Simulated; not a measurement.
## Run report: Zr8AsO15 (charge −1), geometry relaxation (part 3 of 3)

Continued. System: Zr8AsO15 (defect cell, 24 atoms in the cell, total charge −1). Method: DFT, PBE, plane-wave PAW, default files, scalar-relativistic, no spin polarisation; cutoff 420 eV, 3×3×3 k-mesh, Fermi–Dirac smearing of 0.01 eV. The structure derives from a Materials Project entry. It belongs to a series of runs on one base structure; here: As on a O site, charge -1, ions relaxed.

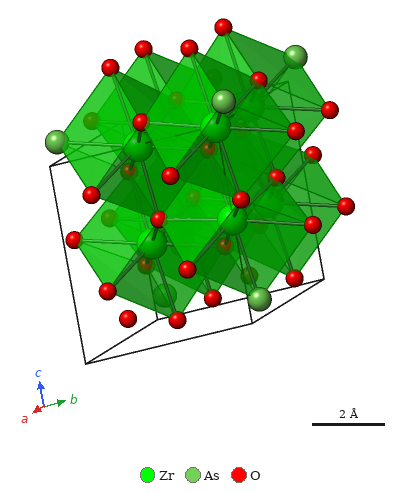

*The geometry at step 4 of the log (polyhedral view of the cell of the calculation, seen slightly off an axis; polyhedra are completed across the faces of the cell).*

Output, continued:
```
  k-point 3: bands = ["-34.9620", "-34.9481", "-34.9382", "-34.9370", "-34.8760", "-34.8409", "-34.8349", "-34.8343", "-19.3187", "-19.3176", "-19.3176", "-19.2728", "-19.2728", "-13.8303", "-13.4425", "-13.4315", "-13.4099", "-13.3932", "-13.3698", "-13.3370", "-13.2952", "-13.2664", "-13.2378", "-13.2001", "-13.1592", "-13.1016", "-13.0322", "-13.0226", "-12.9512", "-12.9436", "-12.9325", "-12.9260", "-12.9214", "-12.8751", "-12.8677", "-12.8635", "-12.8357", "-4.9432", "-4.4825", "-4.2814", "-4.1713", "-3.9142", "-3.8842", "-3.8719", "-3.7480", "-3.5632", "-3.5415", "-3.4391", "-3.4271", "-3.4170", "-3.3917", "-3.2335", "3.9882", "7.4535", "7.4865", "7.5819", "7.9290", "8.0261", "8.0456", "8.2528", "8.2593", "8.3305", "8.3705", "8.4731", "8.5139", "8.5200", "8.7506", "8.7833", "9.0629", "9.1671", "9.2309", "9.2340", "9.4162", "9.6366", "9.7068", "9.8758", "9.9431", "9.9437", "10.1277", "10.2551", "10.5474", "10.6370", "10.8470", "10.8892", "11.0183", "11.2542", "11.4502", "11.5042", "11.6421", "11.6604", "11.7603", "11.8489", "11.8658", "11.9574", "11.9800", "12.1853", "12.2419", "12.3050", "13.8284", "13.8793", "14.0708", "16.6160", "16.7081", "16.7982", "16.8203", "16.9698", "16.9699", "17.1553", "17.2223", "17.2969", "17.3319", "17.4238", "17.4772", "17.5087", "17.5578", "17.6167", "17.8080", "19.1331", "19.1708", "19.3546", "19.4438", "19.5465", "19.5919", "19.6959", "19.7223"]
--- Relaxed structure (6 steps of the walk, 6 accepted, 0 SCFs on fresh bases) ---
  F+E_penalty+E_count = -46855.06694513 eV   max|allowed force component| = 2.783e-2 eV/Å
  atoms:
    - { symbol: Zr, position: [-0.008327223844861488, -0.008327223844861488, -0.008327223844861491] }
    - { symbol: Zr, position: [-0.008327223844861486, -0.008327223844861486, 0.5249816715345845] }
    - { symbol: Zr, position: [-0.008327223844861509, 0.5249816715345845, -0.008327223844861509] }
    - { symbol: Zr, position: [-0.007790076327859413, 0.5025966921092865, 0.5025966921092865] }
    - { symbol: Zr, position: [0.5249816715345845, -0.008327223844861509, -0.008327223844861509] }
    - { symbol: Zr, position: [0.5025966921092865, -0.007790076327859413, 0.5025966921092865] }
    - { symbol: Zr, position: [0.5025966921092865, 0.5025966921092865, -0.007790076327859385] }
    - { symbol: Zr, position: [0.5025966921092865, 0.5025966921092865, 0.5025966921092865] }
    - { symbol: As, position: [0.125, 0.125, 0.125] }
    - { symbol: O, position: [0.12070228391610377, 0.12070228391610377, 0.6292977160838962] }
    - { symbol: O, position: [0.12070228391610377, 0.6292977160838962, 0.12070228391610377] }
    - { symbol: O, position: [0.12070228391610371, 0.6292977160838962, 0.6292977160838962] }
    - { symbol: O, position: [0.6292977160838962, 0.12070228391610377, 0.12070228391610377] }
    - { symbol: O, position: [0.6292977160838962, 0.12070228391610371, 0.6292977160838962] }
    - { symbol: O, position: [0.6292977160838962, 0.6292977160838962, 0.12070228391610371] }
    - { symbol: O, position: [0.625, 0.625, 0.625] }
    - { symbol: O, position: [0.375, 0.375, 0.375] }
    - { symbol: O, position: [0.38871726840136567, 0.38871726840136567, 0.8612827315986346] }
    - { symbol: O, position: [0.38871726840136567, 0.8612827315986346, 0.38871726840136567] }
    - { symbol: O, position: [0.3887172684013659, 0.8612827315986343, 0.8612827315986343] }
    - { symbol: O, position: [0.8612827315986346, 0.38871726840136567, 0.38871726840136567] }
    - { symbol: O, position: [0.8612827315986343, 0.3887172684013659, 0.8612827315986343] }
    - { symbol: O, position: [0.8612827315986343, 0.8612827315986343, 0.3887172684013659] }
    - { symbol: O, position: [0.8750000000000001, 0.8750000000000001, 0.8750000000000001] }
--- Löwdin populations: 24 sites ---
  site symbol       q [e]
     0     Zr     10.8045
     1     Zr     10.8045
     2     Zr     10.8045
     3     Zr     10.5907
     4     Zr     10.8045
     5     Zr     10.5907
     6     Zr     10.5907
     7     Zr     10.5907
     8     As     15.2688
     9      O      6.6896
    10      O      6.6896
    11      O      6.6896
    12      O      6.6896
    13      O      6.6896
    14      O      6.6896
    15      O      6.6557
    16      O      6.7503
    17      O      6.6959
    18      O      6.6959
    19      O      6.6959
    20      O      6.6959
    21      O      6.6959
    22      O      6.6959
    23      O      6.5954
  spilling = 0.004141 (of n_electrons = 202.000000)
```

File populations.tsv:
```
# site	symbol	l	j	q
# orbitals = lowdin
# n_electrons = 202.000000
# spilling = 0.004141
0	Zr	0_4S	-	1.937007
0	Zr	0_5S	-	0.426110
0	Zr	1_4P	-	5.975905
0	Zr	2_4D	-	2.465472
1	Zr	0_4S	-	1.937007
1	Zr	0_5S	-	0.426110
1	Zr	1_4P	-	5.975905
1	Zr	2_4D	-	2.465472
2	Zr	0_4S	-	1.937007
2	Zr	0_5S	-	0.426110
2	Zr	1_4P	-	5.975905
2	Zr	2_4D	-	2.465472
3	Zr	0_4S	-	1.950723
3	Zr	0_5S	-	0.423694
3	Zr	1_4P	-	5.981550
3	Zr	2_4D	-	2.234727
4	Zr	0_4S	-	1.937007
4	Zr	0_5S	-	0.426110
4	Zr	1_4P	-	5.975905
4	Zr	2_4D	-	2.465472
5	Zr	0_4S	-	1.950723
5	Zr	0_5S	-	0.423694
5	Zr	1_4P	-	5.981550
5	Zr	2_4D	-	2.234727
6	Zr	0_4S	-	1.950723
6	Zr	0_5S	-	0.423694
6	Zr	1_4P	-	5.981550
6	Zr	2_4D	-	2.234727
7	Zr	0_4S	-	1.950723
7	Zr	0_5S	-	0.423694
7	Zr	1_4P	-	5.981550
7	Zr	2_4D	-	2.234727
8	As	0_4S	-	1.473677
8	As	1_4P	-	3.805925
8	As	2_3D	-	9.989170
9	O	0_2S	-	1.713675
9	O	1_2P	-	4.975891
10	O	0_2S	-	1.713675
10	O	1_2P	-	4.975891
11	O	0_2S	-	1.713675
11	O	1_2P	-	4.975891
12	O	0_2S	-	1.713675
12	O	1_2P	-	4.975891
13	O	0_2S	-	1.713675
13	O	1_2P	-	4.975891
14	O	0_2S	-	1.713675
14	O	1_2P	-	4.975891
15	O	0_2S	-	1.706260
15	O	1_2P	-	4.949456
16	O	0_2S	-	1.738354
16	O	1_2P	-	5.011923
17	O	0_2S	-	1.727619
17	O	1_2P	-	4.968268
18	O	0_2S	-	1.727619
18	O	1_2P	-	4.968268
19	O	0_2S	-	1.727619
19	O	1_2P	-	4.968268
20	O	0_2S	-	1.727619
20	O	1_2P	-	4.968268
21	O	0_2S	-	1.727619
21	O	1_2P	-	4.968268
22	O	0_2S	-	1.727619
22	O	1_2P	-	4.968268
23	O	0_2S	-	1.678689
23	O	1_2P	-	4.916671
```

Trajectory as extended XYZ (Å, eV, eV/Å), 4 of the 6 frames kept, from step=1 to step=6:
```
24
Lattice="0.0000 5.0901 5.0901 5.0901 0.0000 5.0901 5.0901 5.0901 0.0000" Properties=species:S:1:pos:R:3:forces:R:3 step=1 energy=-46852.50325
Zr    0.0000    0.0000    0.0000   -3.7044  -3.7044  -3.7044
Zr    2.5451    2.5451    0.0000    3.7044   3.7044  -3.7044
Zr    2.5451    0.0000    2.5451    3.7044  -3.7044   3.7044
Zr    5.0901    2.5451    2.5451    0.0055  -0.0055  -0.0055
Zr    0.0000    2.5451    2.5451   -3.7044   3.7044   3.7044
Zr    2.5451    5.0901    2.5451   -0.0055   0.0055  -0.0055
Zr    2.5451    2.5451    5.0901   -0.0055  -0.0055   0.0055
Zr    5.0901    5.0901    5.0901    0.0055   0.0055   0.0055
As    1.2725    1.2725    1.2725    0.0000   0.0000   0.0000
O     3.8176    3.8176    1.2725    0.0000   0.0000   0.3665
O     3.8176    1.2725    3.8176    0.0000   0.3665   0.0000
O     6.3627    3.8176    3.8176   -0.3665   0.0000   0.0000
O     1.2725    3.8176    3.8176    0.3665   0.0000   0.0000
O     3.8176    6.3627    3.8176    0.0000  -0.3665   0.0000
O     3.8176    3.8176    6.3627    0.0000   0.0000  -0.3665
O     6.3627    6.3627    6.3627    0.0000   0.0000   0.0000
O     3.8176    3.8176    3.8176    0.0000   0.0000   0.0000
O     6.3627    6.3627    3.8176    0.0000   0.0000   1.7403
O     6.3627    3.8176    6.3627    0.0000   1.7403   0.0000
O     8.9078    6.3627    6.3627   -1.7403   0.0000   0.0000
O     3.8176    6.3627    6.3627    1.7403   0.0000   0.0000
O     6.3627    8.9078    6.3627    0.0000  -1.7403   0.0000
O     6.3627    6.3627    8.9078    0.0000   0.0000  -1.7403
O     8.9078    8.9078    8.9078    0.0000   0.0000   0.0000
24
Lattice="0.0000 5.0901 5.0901 5.0901 0.0000 5.0901 5.0901 5.0901 0.0000" Properties=species:S:1:pos:R:3:forces:R:3 step=3 energy=-46854.94080
Zr   -0.0767   -0.0767   -0.0767   -0.1330  -0.1330  -0.1330
Zr    2.6218    2.6218   -0.0767    0.1330   0.1330  -0.1330
Zr    2.6218   -0.0767    2.6218    0.1330  -0.1330   0.1330
Zr    5.0983    2.5369    2.5369    0.4216  -0.4216  -0.4216
Zr   -0.0767    2.6218    2.6218   -0.1330   0.1330   0.1330
Zr    2.5369    5.0983    2.5369   -0.4216   0.4216  -0.4216
Zr    2.5369    2.5369    5.0983   -0.4216  -0.4216   0.4216
Zr    5.0983    5.0983    5.0983    0.4216   0.4216   0.4216
As    1.2725    1.2725    1.2725    0.0000   0.0000   0.0000
O     3.8176    3.8176    1.2717    0.0000   0.0000  -0.5252
O     3.8176    1.2717    3.8176    0.0000  -0.5252   0.0000
O     6.3635    3.8176    3.8176    0.5252   0.0000   0.0000
O     1.2717    3.8176    3.8176   -0.5252   0.0000   0.0000
O     3.8176    6.3635    3.8176    0.0000   0.5252   0.0000
O     3.8176    3.8176    6.3635    0.0000   0.0000   0.5252
O     6.3627    6.3627    6.3627    0.0000   0.0000   0.0000
O     3.8176    3.8176    3.8176    0.0000   0.0000   0.0000
O     6.3627    6.3627    3.9377    0.0000   0.0000   0.0836
O     6.3627    3.9377    6.3627    0.0000   0.0836   0.0000
O     8.7877    6.3627    6.3627   -0.0836   0.0000   0.0000
O     3.9377    6.3627    6.3627    0.0836   0.0000   0.0000
O     6.3627    8.7877    6.3627    0.0000  -0.0836   0.0000
O     6.3627    6.3627    8.7877    0.0000   0.0000  -0.0836
O     8.9078    8.9078    8.9078    0.0000   0.0000   0.0000
24
Lattice="0.0000 5.0901 5.0901 5.0901 0.0000 5.0901 5.0901 5.0901 0.0000" Properties=species:S:1:pos:R:3:forces:R:3 step=4 energy=-46855.06260
Zr   -0.0838   -0.0838   -0.0838   -0.0373  -0.0373  -0.0373
Zr    2.6289    2.6289   -0.0838    0.0373   0.0373  -0.0373
Zr    2.6289   -0.0838    2.6289    0.0373  -0.0373   0.0373
Zr    5.1199    2.5153    2.5153   -0.1312   0.1312   0.1312
Zr   -0.0838    2.6289    2.6289   -0.0373   0.0373   0.0373
Zr    2.5153    5.1199    2.5153    0.1312  -0.1312   0.1312
Zr    2.5153    2.5153    5.1199    0.1312   0.1312  -0.1312
Zr    5.1199    5.1199    5.1199   -0.1312  -0.1312  -0.1312
As    1.2725    1.2725    1.2725    0.0000   0.0000   0.0000
O     3.8176    3.8176    1.2287    0.0000   0.0000  -0.0062
O     3.8176    1.2287    3.8176    0.0000  -0.0062   0.0000
O     6.4066    3.8176    3.8176    0.0062   0.0000   0.0000
O     1.2287    3.8176    3.8176   -0.0062   0.0000   0.0000
O     3.8176    6.4066    3.8176    0.0000   0.0062   0.0000
O     3.8176    3.8176    6.4066    0.0000   0.0000   0.0062
O     6.3627    6.3627    6.3627    0.0000   0.0000   0.0000
O     3.8176    3.8176    3.8176    0.0000   0.0000   0.0000
O     6.3627    6.3627    3.9504    0.0000   0.0000   0.1063
O     6.3627    3.9504    6.3627    0.0000   0.1063   0.0000
O     8.7750    6.3627    6.3627   -0.1063   0.0000   0.0000
O     3.9504    6.3627    6.3627    0.1063   0.0000   0.0000
O     6.3627    8.7750    6.3627    0.0000  -0.1063   0.0000
O     6.3627    6.3627    8.7750    0.0000   0.0000  -0.1063
O     8.9078    8.9078    8.9078    0.0000   0.0000   0.0000
24
Lattice="0.0000 5.0901 5.0901 5.0901 0.0000 5.0901 5.0901 5.0901 0.0000" Properties=species:S:1:pos:R:3:forces:R:3 step=6 energy=-46855.06694
Zr   -0.0848   -0.0848   -0.0848    0.0071   0.0071   0.0071
Zr    2.6298    2.6298   -0.0848   -0.0071  -0.0071   0.0071
Zr    2.6298   -0.0848    2.6298   -0.0071   0.0071  -0.0071
Zr    5.1166    2.5186    2.5186    0.0012  -0.0012  -0.0012
Zr   -0.0848    2.6298    2.6298    0.0071  -0.0071  -0.0071
Zr    2.5186    5.1166    2.5186   -0.0012   0.0012  -0.0012
Zr    2.5186    2.5186    5.1166   -0.0012  -0.0012   0.0012
Zr    5.1166    5.1166    5.1166    0.0012   0.0012   0.0012
As    1.2725    1.2725    1.2725    0.0000   0.0000   0.0000
O     3.8176    3.8176    1.2288    0.0000   0.0000  -0.0138
O     3.8176    1.2288    3.8176    0.0000  -0.0138   0.0000
O     6.4064    3.8176    3.8176    0.0138   0.0000   0.0000
O     1.2288    3.8176    3.8176   -0.0138   0.0000   0.0000
O     3.8176    6.4064    3.8176    0.0000   0.0138   0.0000
O     3.8176    3.8176    6.4064    0.0000   0.0000   0.0138
O     6.3627    6.3627    6.3627    0.0000   0.0000   0.0000
O     3.8176    3.8176    3.8176    0.0000   0.0000   0.0000
O     6.3627    6.3627    3.9573    0.0000   0.0000  -0.0278
O     6.3627    3.9573    6.3627    0.0000  -0.0278   0.0000
O     8.7681    6.3627    6.3627    0.0278   0.0000   0.0000
O     3.9573    6.3627    6.3627   -0.0278   0.0000   0.0000
O     6.3627    8.7681    6.3627    0.0000   0.0278   0.0000
O     6.3627    6.3627    8.7681    0.0000   0.0000   0.0278
O     8.9078    8.9078    8.9078    0.0000   0.0000   0.0000
```

This output came from the following input.

Input file:
```yaml
crystal:
  lattice:
    - [0.0, 5.0901454116, 5.0901454116]
    - [5.0901454116, 0.0, 5.0901454116]
    - [5.0901454116, 5.0901454116, 0.0]
  atoms:
    - { symbol: Zr, position: [0.0, 0.0, 0.0] }
    - { symbol: Zr, position: [0.0, 0.0, 0.5] }
    - { symbol: Zr, position: [0.0, 0.5, 0.0] }
    - { symbol: Zr, position: [0.0, 0.5, 0.5] }
    - { symbol: Zr, position: [0.5, 0.0, 0.0] }
    - { symbol: Zr, position: [0.5, 0.0, 0.5] }
    - { symbol: Zr, position: [0.5, 0.5, 0.0] }
    - { symbol: Zr, position: [0.5, 0.5, 0.5] }
    - { symbol: As, position: [0.125, 0.125, 0.125] }
    - { symbol: O, position: [0.125, 0.125, 0.625] }
    - { symbol: O, position: [0.125, 0.625, 0.125] }
    - { symbol: O, position: [0.125, 0.625, 0.625] }
    - { symbol: O, position: [0.625, 0.125, 0.125] }
    - { symbol: O, position: [0.625, 0.125, 0.625] }
    - { symbol: O, position: [0.625, 0.625, 0.125] }
    - { symbol: O, position: [0.625, 0.625, 0.625] }
    - { symbol: O, position: [0.375, 0.375, 0.375] }
    - { symbol: O, position: [0.375, 0.375, 0.875] }
    - { symbol: O, position: [0.375, 0.875, 0.375] }
    - { symbol: O, position: [0.375, 0.875, 0.875] }
    - { symbol: O, position: [0.875, 0.375, 0.375] }
    - { symbol: O, position: [0.875, 0.375, 0.875] }
    - { symbol: O, position: [0.875, 0.875, 0.375] }
    - { symbol: O, position: [0.875, 0.875, 0.875] }
total_charge: -1
kpoints:
  mp_grid: { grid: [3, 3, 3] }
scf:
  occupations: { method: fermi_dirac, width: 0.01 }
hamiltonian:
  xc: pbe
  pseudopotentials: { kind: paw }
output:
  forces: true
  stress: true
  populations: true
  efg:
    quadrupole_moments_barn: { Zr: -0.176, As: 0.311, O: -0.02558 }
    contact_densities: true
relax:
  f_tol: 0.03
  max_steps: 40
```

Launch command:
```bash
dft run input.yaml --threads 1 --pin off --max-ram 2560MiB --backend cpu --events-out ev --progress --plain --runs-dir out
```

Summary:

```csv
quantity,value
outcome,converged
electrons treated,202
free energy,−46855.0669 eV
Fermi energy,15.217 eV
gap on the k-point mesh,1.86 eV
pressure,20.96 GPa
final volume,263.77 Å³
field gradient V_zz (10²¹ V/m²),"Zr −8.20, Zr −8.20, Zr −8.20, Zr 0.12, Zr −8.20, Zr 0.12, Zr 0.12, Zr 0.12 (the first 8 of 24 sites)"
largest force (length of the vector) at the end,0.028 eV/Å
hardware,"1 thread of an x86-64 CPU, shared host"
wall time,34 s
peak memory,0.76 GiB
```

Notes:

Warnings of the run: the field gradients leave out spin–orbit coupling; the SCF threshold is looser than advised for the printed stress.
